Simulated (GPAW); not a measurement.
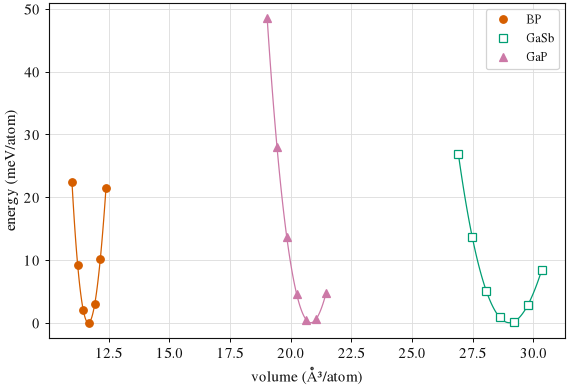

The picture above shows the energy against volume, with one curve for each compound, for BP, GaP and GaSb (all in space group F-43m (No. 216)).

Computed with GPAW 26.7.0: PAW DFT in plane waves, on a grid or in atomic orbitals, no spin polarisation; energies at scaled volumes of the given cell, shape and fractions fixed, counted from the fit's minimum, third-order Birch-Murnaghan fit. Level: PBEint.

- occupations: Fermi–Dirac
- smearing width: 0.05 eV
- potentials: PAW data sets made by gpaw setup for the functional

Settings that differ: BP: wave cutoff 800 eV, k mesh 10×10×10; GaSb: wave cutoff 600 eV, k mesh 6×6×6; GaP: wave cutoff 600 eV, k mesh 8×8×8.

Q: Order the curves by fitted equilibrium volume, smallest first.

A: BP 11.655, GaP 20.826, GaSb 29.013 Å³/atom.

Q: Order the curves by fitted bulk modulus, smallest first.

A: GaSb 48.3, GaP 84.5, BP 167.0 GPa.

The computed values:

BP:
| volume (Å³/atom) | energy (meV/atom) |
| --- | --- |
| 10.98 | 22.35 |
| 11.21 | 9.23 |
| 11.45 | 1.96 |
| 11.68 | 0.03 |
| 11.92 | 2.93 |
| 12.15 | 10.21 |
| 12.38 | 21.48 |

GaSb:
| volume (Å³/atom) | energy (meV/atom) |
| --- | --- |
| 26.91 | 26.90 |
| 27.48 | 13.62 |
| 28.05 | 5.13 |
| 28.62 | 0.85 |
| 29.20 | 0.18 |
| 29.77 | 2.77 |
| 30.34 | 8.41 |

GaP:
| volume (Å³/atom) | energy (meV/atom) |
| --- | --- |
| 19.03 | 48.53 |
| 19.43 | 28.05 |
| 19.84 | 13.60 |
| 20.24 | 4.58 |
| 20.65 | 0.42 |
| 21.05 | 0.62 |
| 21.45 | 4.74 |

Run times: 3 timed runs behind this (PBEint equation of state; inputs of 2 atoms) needed 36 to 56 s of wall time each, on one thread of various AMD EPYC, Arm Neoverse and Intel Xeon processors. The hosts were shared with other jobs.
